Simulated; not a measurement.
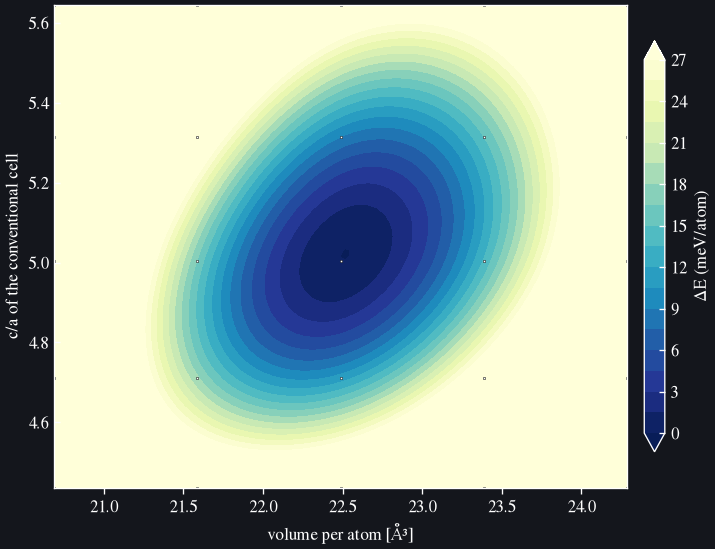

TePt (R-3m, No. 166; 4 atoms in the cell). 
- The energy is mapped over volume and the cell's shape.
- The first coordinate is: volume per atom; the second: c/a of the conventional cell.
- Nothing is relaxed (fractional coordinates fixed).
- The grid has 5 × 5 points.
- Points are written as (first, second).
- All energies are given in meV/atom relative to the lowest grid point.
- These are results of an electronic-structure code, DFT PBEsol, scalar-relativistic, plane waves, PAW, not measurements. Settings: cutoff 420 eV, k-mesh 15×15×15, gaussian smearing 0.15 eV, no spin polarisation.

In the figure: filled contours, dots at the grid points, one colour for all values above the top of the scale. Between grid points the surface is interpolated.

Q: Estimate the position of the minimum and the force constants in these coordinates.

A: The interpolated minimum is at volume per atom ≈ 22.49 Å³, c/a of the conventional cell ≈ 5.004. The curvatures there are about 0.15 eV/(Å³)² and 0.88 eV, with a cross term of about −0.12 eV/Å³ (per cell of 4 atoms). Round the minimum the valley is somewhat tilted: raising volume per atom shifts the best value of c/a of the conventional cell upwards (coupling k₁₂/√(k₁₁k₂₂) about −0.3).

PAW datasets: the set soft_1.

The run behind this (4 atoms in its input) took 28 min (wall time) on 2 threads of Arm Neoverse N1. Command: `dft run input.yaml --threads 2 --pin off --max-ram 4096MiB --backend cpu --events-out ev --progress --plain --runs-dir out`. The host was shared with other jobs. The program was a development build.
